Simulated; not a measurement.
# TlNiF3 (Pm-3m): equation of state

How stiff is TlNiF3 in PBEsol, and what volume does it want? The cell is scaled to several volumes.

Everything below comes from runs of the program. Logs are shortened: lines on timing, memory, paths and dates and some standing lists are left out, and cuts for length are marked.

## Step 1: The crystal as given

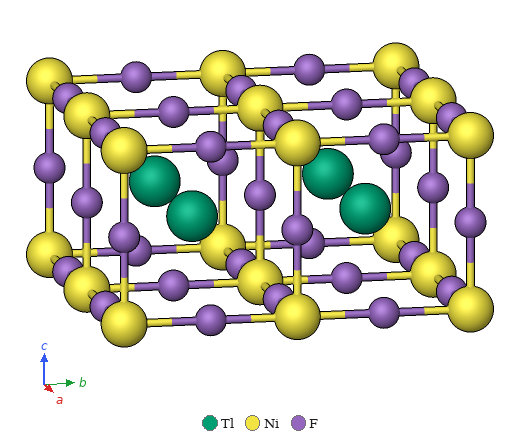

The structure, seen slightly off an axis (thallium teal, nickel yellow, fluorine purple).

The cell comes from a database or a generator and needn't be the stable form of this composition.

## Step 2: Single point, PBEsol, collinear spin, ferromagnetic start, 12.84 Å³/atom (volume scaled by 0.94)

Input file input.yaml:

```yaml
crystal:
  lattice:
    - [4.0039186512, 0.0, 0.0]
    - [0.0, 4.0039186512, 0.0]
    - [0.0, 0.0, 4.0039186512]
  atoms:
    - { symbol: Tl, position: [0.5, 0.5, 0.5] }
    - { symbol: Ni, position: [0.0, 0.0, 0.0], spin: 1.0 }
    - { symbol: F, position: [0.0, 0.0, 0.5] }
    - { symbol: F, position: [0.0, 0.5, 0.0] }
    - { symbol: F, position: [0.5, 0.0, 0.0] }
hamiltonian:
  xc: pbesol
  pseudopotentials: { kind: paw }
magnetization:
  spin_polarized: true
kpoints:
  mp_grid: { grid: [7, 7, 7] }
scf:
  occupations: { method: fermi_dirac, width: 0.05 }
output:
  forces: true
  stress: true
  eigenvalues: true
  write_density: true
  write_potential: true
  elf: true
  volumetric_format: npy
```

Potentials or basis: built-in PAW.

Run with:

```console
$ dft run input.yaml --threads 2 --pin off --max-ram 5632MiB --backend cpu --events-out ev --progress --plain --runs-dir out
```

The program printed:

```text
Warning: RAYON_NUM_THREADS=2 ignored (pool sized by the plan → 2); use --threads N
Engine: dft, aarch64-unknown-linux-gnu
Pseudopotentials: kind: paw
Pseudopotential: Tl, paw, valence charge 13, recommended cutoff 420 eV (normal), Tl.paw
Pseudopotential: Ni, paw, valence charge 18, recommended cutoff 420 eV (normal), Ni.paw
Pseudopotential: F, paw, valence charge 7, recommended cutoff 420 eV (normal), F.paw
Functional definition: PBEsol
  exchange = pbesol_x
  correlation = pbesol_c
Crystal: 5 atoms, lattice volume = 64.188 Å³
Basis set: ecut = 420 eV, 1237 PW (Γ), exchange–correlation on 54×54×54 points (8 copies of the dense FFT grid, shifted against one another)
Bands: 32, of which v1, the nominal top of the filled ones, is band 26 counted from 1 (25 counted from 0)
Symmetry: 48 space group operations
Space group: Pm-3m (ITA 221), of the structure as read, at distance tolerance 4.0e-5 Å
Magnetic group: BNS 221.92 (UNI 1594), of the structure as read, at distance tolerance 4.0e-5 Å
k-points: 20 of 343
Non-local potential: Tl, projectors of the file, l = 0: 2, l = 1: 2, l = 2: 2, l = 3: 1
Non-local potential: Ni, projectors of the file, l = 0: 3, l = 1: 2, l = 2: 3, l = 3: 1
Non-local potential: F, projectors of the file, l = 0: 2, l = 1: 2, l = 2: 1
PAW form: soft (Blöchl's): semilocal exchange-correlation on the pseudo side does not see the compensation charge
PAW frozen core: Tl, regenerated for the run's functional, and the local potential with it (the file was generated under x = pbe(κ = 0.804, μ = 0.2195149727645171), c = pbe(β = 0.06672455060314922))
PAW frozen core: Ni, regenerated for the run's functional, and the local potential with it (the file was generated under x = pbe(κ = 0.804, μ = 0.2195149727645171), c = pbe(β = 0.06672455060314922))
PAW frozen core: F, regenerated for the run's functional, and the local potential with it (the file was generated under x = pbe(κ = 0.804, μ = 0.2195149727645171), c = pbe(β = 0.06672455060314922))
PAW one-centre angular grid: Tl, 590 points (default); XC on 64 Gauss nodes
PAW one-centre angular grid: Ni, 590 points (default); XC on 64 Gauss nodes
PAW one-centre angular grid: F, 110 points (default); XC on 64 Gauss nodes
Initial density: superposition of atomic densities (chi_scale 0.1, normalization cell, long waves kept (reshape's long-wave potential 0.05 eV rms))
Starting moments: Σ|m| = 1 μB on 1 of 5 sites
Initial wavefunctions: pseudopotential atomic-orbital guess
Functional: x = pbesol(κ = 0.804, μ = 0.12345679012345678), c = pbesol(β = 0.046)
[... 23 lines left out ...]
SCF iter  19: F=—  HF=-19501.717953 eV  |F-HF|=—  |Δ(HF+E_count)|=   3.27e-7  Δρ=1.54e-5 (↑5.45e-6 ↓1.54e-5)  dr2=1.04e-7  dr2_m=2.62e-8  M=2.000 μB ∫|m|=2.034 μB  β_m=0.98  ethr=2.72e-9  ⟨swp⟩=2.1  Hψ=1951  notcnv=0  defer=43
SCF iter  20: F=—  HF=-19501.717953 eV  |F-HF|=—  |Δ(HF+E_count)|=   2.10e-8  Δρ=2.12e-6 (↑4.88e-7 ↓2.12e-6)  dr2=2.14e-9  dr2_m=7.59e-10  M=2.000 μB ∫|m|=2.034 μB  β_m=0.99  ethr=2.00e-10  ⟨swp⟩=2.0  Hψ=2276  notcnv=0  defer=43
SCF iter  21: F=-19501.717953 eV  HF=-19501.717953 eV  |F-HF|=8.00e-11  |Δ(HF+E_count)|=  3.71e-10  Δρ=3.60e-7 (↑2.36e-7 ↓3.60e-7)  dr2=1.50e-10  dr2_m=1.85e-11  M=2.000 μB ∫|m|=2.034 μB  ethr=4.12e-12  ⟨swp⟩=9.9  Hψ=7536  notcnv=0
SCF 1 converged in 21 iterations: F = -19501.717953 eV  dr2 = 1.50e-10
at 1 of the mixer's solves, the last at iteration 9, it left a direction of its history that read negative out of its fit and stepped the other way along it
SCF converged after 21 iterations
Magnetization: 1.9997 μB (26.9999 up, 25.0001 down)
Absolute magnetization: 2.0327 μB (∫|ρ↑−ρ↓|, with the PAW one-centre terms)
Spin contamination: 0.0018 ħ² per cell (⟨S²⟩ above its minimum at these occupations)
Per-site moments (μB) at R_I (Å): [(-0.0007782214201688038, 1.1678691872029112), (1.6735285453082083, 0.82580822181), (0.08592306247167716, 0.82580822181), (0.08592306247167722, 0.82580822181), (0.08592306247167732, 0.82580822181)]
Free energy (F): -19501.717953 eV
Harris-Foulkes:  -19501.717953 eV  (|F-HF|=8.00e-11)
Internal energy: -19501.717204 eV  (E = F + TS)
E sigma→0 (E₀):  -19501.717579 eV
Entropy (-TS):   -0.000748 eV (-0.150 meV/atom)
Fermi energy:    8.642634 eV
--- Per-component energies (eV) ---
  E_band       = -474.815720
  E_kinetic    = 1225.308072
  E_local      = -7106.456475  (includes V_loc(G=0)·N_el)
  E_nonlocal   = 1187.511845
  E_hartree    = 2882.653054
  E_xc         = -546.972676
  E_vxc        = -552.513918  (∫ρ·V_xc dr)
  E_paw        = -12193.667409  (= ΣΔE_a)
  E_vpaw       = -993.977015  (= ΣTr[D̂ρ^β])
  E_aug_tail   = 0.006512  (compensation charges beyond the density's cutoff)
  E_ewald      = -4950.463009
  E_core_change = 0.362882  (= ΣΔE_core)
  E_smearing   = -0.000748  (= −TS)
  E_closure    = -0.000000  (closes the sum)
  Σ components = -19501.717953   (vs F -19501.717953, Δ=0.00e0)
--- Forces (eV/Å), atoms counted from 1 ---
  atom   1  Tl     0.00000000    -0.00000000     0.00000000
  atom   2  Ni    -0.00000000     0.00000000    -0.00000000
  atom   3  F      0.00000000     0.00000000     0.00000000
  atom   4  F      0.00000000    -0.00000000     0.00000000
  atom   5  F      0.00000000    -0.00000000     0.00000000
  max |Σ_I F_I| component: 5.11e-29 eV/Å
--- Stress (GPa, compression-positive) ---
        5.015231       0.000000       0.000000
       -0.000000       5.015231       0.000000
        0.000000       0.000000       5.015231
  P = ⅓ Tr σ = 5.0152 GPa (50.152 kbar)
--- Band table (eV; the first three rows and the last of 40) ---
  k-point 0 ↑: bands = ["-95.6107", "-56.1361", "-56.1361", "-56.1361", "-14.8044", "-14.0785", "-14.0785", "-0.8358", "-0.8358", "-0.7249", "-0.7249", "-0.7249", "2.4749", "2.4749", "2.4749", "4.5532", "4.7510", "4.7510", "4.7510", "4.7716", "4.7716", "4.7716", "5.8164", "5.8164", "6.3593", "6.3593", "6.3593", "14.2887", "16.6183", "16.6183", "16.6183", "19.4152"]
  k-point 1 ↑: bands = ["-95.6108", "-56.1362", "-56.1361", "-56.1361", "-14.7668", "-14.0980", "-14.0763", "-0.8581", "-0.8105", "-0.7597", "-0.7597", "-0.7233", "2.2585", "2.5523", "2.5523", "3.7389", "4.5789", "4.5789", "4.7605", "4.7988", "4.7988", "5.4661", "5.8167", "6.2950", "6.3579", "6.5189", "6.5189", "14.1501", "15.9581", "16.5366", "16.5366", "19.6191"]
  k-point 2 ↑: bands = ["-95.6107", "-56.1363", "-56.1361", "-56.1361", "-14.6699", "-14.1539", "-14.0712", "-0.9075", "-0.8341", "-0.8341", "-0.7534", "-0.7195", "1.8983", "2.7495", "2.7495", "2.9126", "4.2140", "4.2140", "4.7830", "4.8855", "4.8855", "5.8174", "6.3322", "6.3549", "6.8084", "6.8084", "7.0108", "13.0550", "16.1378", "16.3490", "16.3490", "20.1431"]
  k-point 19 ↓: bands = ["-93.4464", "-54.0228", "-54.0228", "-54.0228", "-14.0765", "-14.0390", "-14.0390", "-0.7618", "-0.7516", "-0.7516", "-0.6597", "-0.6597", "1.1906", "2.5758", "2.7513", "2.7513", "3.0858", "3.0858", "5.4387", "5.4387", "5.4447", "6.2555", "8.2336", "8.2352", "8.2352", "10.6960", "10.6960", "14.4743", "14.8386", "14.8386", "18.0175", "18.2641"]
```

It took 7.5 s on 2 threads of Arm Neoverse V2, shared host; peak memory 0.38 GiB.

What came out:

```yaml
Free_energy: -19501.7180 eV
Pressure: 5.0 GPa
Band_gap_on_the_k_mesh: 0.41 eV, indirect (least direct gap 0.73 eV)
Net_moment: 2.00 μB per cell
Absolute_moment: 2.03 μB per cell
Site_moments: Tl -0.00; Ni +1.67; F +0.09 μB
```

Caveat: odd divisions of the mesh miss points on the zone boundary, where band edges often lie, so the gap on the mesh can be too wide; the pressure holds a Pulay correction of +0.7 GPa for the finite cutoff; spin-orbit coupling is left out, which moves the levels of the heavy elements; a cell with one magnetic atom can't hold antiferromagnetic order, which such compounds often take.

## Step 3: Single point, PBEsol, collinear spin, ferromagnetic start, 13.11 Å³/atom (volume scaled by 0.96)

Changes to input.yaml since step 2:

```diff
@@ -2,5 +2,5 @@
   lattice:
-    - [4.0039186512, 0.0, 0.0]
-    - [0.0, 4.0039186512, 0.0]
-    - [0.0, 0.0, 4.0039186512]
+    - [4.0321161904, 0.0, 0.0]
+    - [0.0, 4.0321161904, 0.0]
+    - [0.0, 0.0, 4.0321161904]
   atoms:
@@ -24,5 +24 @@
   eigenvalues: true
-  write_density: true
-  write_potential: true
-  elf: true
-  volumetric_format: npy
```

Potentials or basis: built-in PAW.

Run with:

```console
$ dft run input.yaml --threads 2 --pin off --max-ram 5632MiB --backend cpu --events-out ev --progress --plain --runs-dir out
```

The program printed:

```text
Warning: RAYON_NUM_THREADS=2 ignored (pool sized by the plan → 2); use --threads N
[... 8 set-up lines as earlier in the session ...]
Crystal: 5 atoms, lattice volume = 65.554 Å³
Basis set: ecut = 420 eV, 1309 PW (Γ), exchange–correlation on 54×54×54 points (8 copies of the dense FFT grid, shifted against one another)
Bands: 32, of which v1, the nominal top of the filled ones, is band 26 counted from 1 (25 counted from 0)
[... 2 set-up lines as earlier in the session ...]
Magnetic group: BNS 221.92 (UNI 1594), of the structure as read, at distance tolerance 4.0e-5 Å
k-points: 20 of 343
[... 11 set-up lines as earlier in the session ...]
Starting moments: Σ|m| = 1 μB on 1 of 5 sites
[... 2 set-up lines as earlier in the session ...]
SCF iter   1: F=—  HF=-19509.482432 eV  |F-HF|=—  |Δ(HF+E_count)|=         —  Δρ=2.20e-1 (↑1.45e-1 ↓2.20e-1)  dr2=6.58e1  dr2_m=1.74e0  M=0.081 μB ∫|m|=0.086 μB  β_m=0.30  ethr=3.10e-3  ⟨swp⟩=6.1  Hψ=5056  notcnv=0
Mixer restart at iter 1: flushing history
preconditioner: auto → Kerker (q_TF=auto, 2.625 Å⁻¹)  [metal: Δε(μ)=0.020 eV  Ē_g=13.527 eV  σ=0.050 eV  W_gap=0.10  n_scr=18 (ndim 8)  ℏωp=30.4 eV  f_vac=0.000  D(μ)=3.36/eV (n_scr^D=26)]
spin=Collinear: Kerker preconditioning applied to the charge; magnetization (m = ρ↑ − ρ↓) channel mixes plain (no charge-response kernel on spin).
SCF iter   2: F=—  HF=-19503.073681 eV  |F-HF|=—  |Δ(HF+E_count)|=    6.41e0  Δρ=5.92e-2 (↑4.44e-2 ↓5.92e-2)  dr2=4.99e0  dr2_m=5.66e-1  M=0.186 μB ∫|m|=0.188 μB  β_m=0.33  ethr=3.10e-3  ⟨swp⟩=3.5  Hψ=3336  notcnv=0  defer=45
SCF iter   3: F=—  HF=-19502.065115 eV  |F-HF|=—  |Δ(HF+E_count)|=    1.01e0  Δρ=3.70e-2 (↑2.59e-2 ↓3.70e-2)  dr2=1.95e0  dr2_m=2.24e-1  M=0.183 μB ∫|m|=0.185 μB  β_m=0.51  ethr=3.10e-3  ⟨swp⟩=3.0  Hψ=2490  notcnv=0  defer=40
SCF iter   4: F=—  HF=-19501.506401 eV  |F-HF|=—  |Δ(HF+E_count)|=   5.59e-1  Δρ=1.26e-2 (↑1.26e-2 ↓1.09e-2)  dr2=2.61e-1  dr2_m=1.45e-3  M=0.206 μB ∫|m|=0.207 μB  β_m=0.58  ethr=3.10e-3  ⟨swp⟩=2.0  Hψ=2469  notcnv=0  defer=40
SCF iter   5: F=—  HF=-19501.465776 eV  |F-HF|=—  |Δ(HF+E_count)|=   4.06e-2  Δρ=1.00e-2 (↑4.87e-3 ↓1.00e-2)  dr2=1.01e-1  dr2_m=9.88e-3  M=0.259 μB ∫|m|=0.260 μB  β_m=0.79  ethr=5.03e-4  ⟨swp⟩=2.0  Hψ=1962  notcnv=0  defer=40
SCF iter   6: F=—  HF=-19501.932454 eV  |F-HF|=—  |Δ(HF+E_count)|=         —  Δρ=7.93e-2 (↑7.26e-2 ↓7.93e-2)  dr2=8.73e-2  dr2_m=3.45e0  M=1.625 μB ∫|m|=1.630 μB  β_m=0.79  ethr=1.94e-4  ⟨swp⟩=2.4  Hψ=1899  notcnv=0  defer=40
Mixer restart at iter 6: flushing history
SCF iter   7: F=—  HF=-19501.824257 eV  |F-HF|=—  |Δ(HF+E_count)|=   1.08e-1  Δρ=3.97e-2 (↑3.97e-2 ↓3.86e-2)  dr2=3.30e-2  dr2_m=9.13e-1  M=1.995 μB ∫|m|=2.010 μB  β_m=0.89  ethr=1.68e-4  ⟨swp⟩=2.6  Hψ=2743  notcnv=0  defer=42
SCF iter   8: F=—  HF=-19501.825723 eV  |F-HF|=—  |Δ(HF+E_count)|=         —  Δρ=2.61e-2 (↑2.61e-2 ↓1.25e-2)  dr2=1.04e-1  dr2_m=2.09e-1  M=2.000 μB ∫|m|=2.043 μB  β_m=0.89  ethr=6.35e-5  ⟨swp⟩=2.5  Hψ=2750  notcnv=0  defer=42
Mixer restart at iter 8: flushing history
SCF iter   9: F=—  HF=-19501.851170 eV  |F-HF|=—  |Δ(HF+E_count)|=   2.54e-2  Δρ=1.73e-2 (↑9.00e-3 ↓1.73e-2)  dr2=2.09e-1  dr2_m=1.35e-2  M=2.000 μB ∫|m|=2.032 μB  β_m=0.81  ethr=6.35e-5  ⟨swp⟩=3.2  Hψ=3018  notcnv=0  defer=43
SCF iter  10: F=—  HF=-19501.783798 eV  |F-HF|=—  |Δ(HF+E_count)|=   6.74e-2  Δρ=7.69e-3 (↑7.69e-3 ↓5.13e-3)  dr2=5.17e-2  dr2_m=1.55e-3  M=2.000 μB ∫|m|=2.036 μB  β_m=0.70  ethr=6.35e-5  ⟨swp⟩=3.3  Hψ=3129  notcnv=0  defer=43
SCF iter  11: F=—  HF=-19501.755374 eV  |F-HF|=—  |Δ(HF+E_count)|=   2.84e-2  Δρ=3.19e-3 (↑3.19e-3 ↓2.07e-3)  dr2=8.85e-3  dr2_m=3.25e-4  M=2.000 μB ∫|m|=2.035 μB  β_m=0.85  ethr=6.35e-5  ⟨swp⟩=2.0  Hψ=2765  notcnv=0  defer=43
SCF iter  12: F=—  HF=-19501.750543 eV  |F-HF|=—  |Δ(HF+E_count)|=   4.83e-3  Δρ=7.74e-4 (↑7.74e-4 ↓5.06e-4)  dr2=6.76e-4  dr2_m=1.56e-5  M=2.000 μB ∫|m|=2.034 μB  β_m=0.83  ethr=1.70e-5  ⟨swp⟩=2.0  Hψ=2358  notcnv=0  defer=43
SCF iter  13: F=—  HF=-19501.750187 eV  |F-HF|=—  |Δ(HF+E_count)|=   3.55e-4  Δρ=1.40e-4 (↑1.34e-4 ↓1.40e-4)  dr2=6.23e-5  dr2_m=3.51e-7  M=2.000 μB ∫|m|=2.034 μB  β_m=0.91  ethr=1.30e-6  ⟨swp⟩=2.0  Hψ=2322  notcnv=0  defer=43
SCF iter  14: F=—  HF=-19501.750877 eV  |F-HF|=—  |Δ(HF+E_count)|=   6.90e-4  Δρ=3.67e-5 (↑2.43e-5 ↓3.67e-5)  dr2=1.96e-6  dr2_m=1.35e-7  M=2.000 μB ∫|m|=2.034 μB  β_m=0.96  ethr=1.20e-7  ⟨swp⟩=2.0  Hψ=1840  notcnv=0  defer=43
SCF iter  15: F=—  HF=-19501.750877 eV  |F-HF|=—  |Δ(HF+E_count)|=   1.33e-7  Δρ=1.53e-5 (↑1.33e-5 ↓1.53e-5)  dr2=1.90e-7  dr2_m=5.98e-9  M=2.000 μB ∫|m|=2.034 μB  β_m=0.98  ethr=3.77e-9  ⟨swp⟩=2.1  Hψ=1959  notcnv=0  defer=43
SCF iter  16: F=-19501.750877 eV  HF=-19501.750877 eV  |F-HF|=1.26e-9  |Δ(HF+E_count)|=   3.41e-9  Δρ=1.85e-6 (↑1.27e-6 ↓1.85e-6)  dr2=3.31e-9  dr2_m=2.21e-10  M=2.000 μB ∫|m|=2.034 μB  ethr=1.92e-10  ⟨swp⟩=8.3  Hψ=5998  notcnv=0
SCF 1 converged in 16 iterations: F = -19501.750877 eV  dr2 = 3.31e-9
SCF converged after 16 iterations
Magnetization: 1.9999 μB (26.9999 up, 25.0001 down)
Absolute magnetization: 2.0328 μB (∫|ρ↑−ρ↓|, with the PAW one-centre terms)
Spin contamination: 0.0018 ħ² per cell (⟨S²⟩ above its minimum at these occupations)
Per-site moments (μB) at R_I (Å): [(-0.000773636408607885, 1.1760938890651123), (1.6768487935302827, 0.8316239642700001), (0.08530173343430014, 0.8316239642700001), (0.08530173343430011, 0.8316239642700001), (0.08530173343429981, 0.8316239642700001)]
Free energy (F): -19501.750877 eV
Harris-Foulkes:  -19501.750877 eV  (|F-HF|=1.26e-9)
Internal energy: -19501.750175 eV  (E = F + TS)
E sigma→0 (E₀):  -19501.750526 eV
Entropy (-TS):   -0.000702 eV (-0.140 meV/atom)
Fermi energy:    8.281023 eV
--- Per-component energies (eV) ---
  E_band       = -489.559589
  E_kinetic    = 1224.072522
  E_local      = -7160.036870  (includes V_loc(G=0)·N_el)
  E_nonlocal   = 1187.336721
  E_hartree    = 2902.471337
  E_xc         = -546.472761
  E_vxc        = -551.837292  (∫ρ·V_xc dr)
  E_paw        = -12193.647813  (= ΣΔE_a)
  E_vpaw       = -994.048187  (= ΣTr[D̂ρ^β])
  E_aug_tail   = 0.007061  (compensation charges beyond the density's cutoff)
  E_ewald      = -4915.843254
  E_core_change = 0.362882  (= ΣΔE_core)
  E_smearing   = -0.000702  (= −TS)
  E_closure    = 0.000000  (closes the sum)
  Σ components = -19501.750877   (vs F -19501.750877, Δ=0.00e0)
--- Forces (eV/Å), atoms counted from 1 ---
  atom   1  Tl     0.00000000    -0.00000000    -0.00000000
  atom   2  Ni    -0.00000000     0.00000000    -0.00000000
  atom   3  F      0.00000000     0.00000000    -0.00000000
  atom   4  F      0.00000000    -0.00000000     0.00000000
  atom   5  F      0.00000000    -0.00000000     0.00000000
  max |Σ_I F_I| component: 1.39e-28 eV/Å
--- Stress (GPa, compression-positive) ---
        2.748565       0.000000       0.000000
       -0.000000       2.748565       0.000000
       -0.000000       0.000000       2.748565
  P = ⅓ Tr σ = 2.7486 GPa (27.486 kbar)
--- Band table (eV; the first three rows and the last of 40) ---
  k-point 0 ↑: bands = ["-95.9558", "-56.4792", "-56.4792", "-56.4792", "-14.9939", "-14.3039", "-14.3039", "-1.1533", "-1.1533", "-1.0486", "-1.0486", "-1.0486", "2.2824", "2.2824", "2.2824", "4.2447", "4.5143", "4.5143", "4.5143", "4.5260", "4.5260", "4.5260", "5.4585", "5.4585", "6.0309", "6.0309", "6.0309", "13.7786", "16.1784", "16.1784", "16.1784", "19.0250"]
  k-point 1 ↑: bands = ["-95.9558", "-56.4793", "-56.4792", "-56.4792", "-14.9582", "-14.3226", "-14.3018", "-1.1733", "-1.1296", "-1.0797", "-1.0797", "-1.0471", "2.0664", "2.3560", "2.3560", "3.4847", "4.3414", "4.3414", "4.5223", "4.5556", "4.5556", "5.1575", "5.4588", "5.9416", "6.0297", "6.1876", "6.1876", "13.6638", "15.5244", "16.1020", "16.1020", "19.2256"]
  k-point 2 ↑: bands = ["-95.9558", "-56.4794", "-56.4792", "-56.4792", "-14.8663", "-14.3762", "-14.2972", "-1.2177", "-1.1466", "-1.1466", "-1.0760", "-1.0437", "1.7056", "2.5429", "2.5429", "2.6861", "3.9853", "3.9853", "4.5395", "4.6367", "4.6367", "5.4594", "5.9866", "6.0271", "6.4695", "6.4695", "6.6520", "12.6502", "15.6558", "15.9252", "15.9252", "19.7402"]
  k-point 19 ↓: bands = ["-93.7923", "-54.3662", "-54.3662", "-54.3662", "-14.2974", "-14.2618", "-14.2618", "-1.0828", "-1.0743", "-1.0743", "-0.9875", "-0.9875", "1.0113", "2.3975", "2.5742", "2.5742", "2.8805", "2.8805", "5.1804", "5.1804", "5.1873", "5.9117", "7.8787", "7.8801", "7.8801", "10.2872", "10.2872", "14.0820", "14.4397", "14.4397", "17.5384", "17.8219"]
```

It took 4.8 s on 2 threads of Arm Neoverse V2, shared host; peak memory 0.37 GiB.

Results:

- Free energy: -19501.7509 eV
- Pressure: 2.7 GPa
- Band gap on the k mesh: 0.42 eV, indirect (least direct gap 0.73 eV)
- Net moment: 2.00 μB per cell
- Absolute moment: 2.03 μB per cell
- Site moments: Tl -0.00; Ni +1.68; F +0.09 μB

Caveat: odd divisions of the mesh miss points on the zone boundary, where band edges often lie, so the gap on the mesh can be too wide; the pressure holds a Pulay correction of +0.6 GPa for the finite cutoff; spin-orbit coupling is left out, which moves the levels of the heavy elements; a cell with one magnetic atom can't hold antiferromagnetic order, which such compounds often take.

## Step 4: Single point, PBEsol, collinear spin, ferromagnetic start, 13.38 Å³/atom (volume scaled by 0.98)

Changes to input.yaml since step 3:

```diff
@@ -2,5 +2,5 @@
   lattice:
-    - [4.0321161904, 0.0, 0.0]
-    - [0.0, 4.0321161904, 0.0]
-    - [0.0, 0.0, 4.0321161904]
+    - [4.059924767, 0.0, 0.0]
+    - [0.0, 4.059924767, 0.0]
+    - [0.0, 0.0, 4.059924767]
   atoms:
```

Run with:

```console
$ dft run input.yaml --threads 2 --pin off --max-ram 5632MiB --backend cpu --events-out ev --progress --plain --runs-dir out
```

It took 4.2 s on 2 threads of Arm Neoverse V2, shared host; peak memory 0.39 GiB.

It converged, with:

| Item | Value |
| --- | --- |
| Free energy | -19501.7658 eV |
| Pressure | 0.7 GPa |
| Band gap on the k mesh | 0.43 eV, indirect (least direct gap 0.73 eV) |
| Net moment | 2.00 μB per cell |
| Absolute moment | 2.03 μB per cell |
| Site moments | Tl -0.00; Ni +1.68; F +0.08 μB |

Caveat: odd divisions of the mesh miss points on the zone boundary, where band edges often lie, so the gap on the mesh can be too wide; the pressure holds a Pulay correction of +0.6 GPa for the finite cutoff; spin-orbit coupling is left out, which moves the levels of the heavy elements; a cell with one magnetic atom can't hold antiferromagnetic order, which such compounds often take.

[end of part 1 of 2]
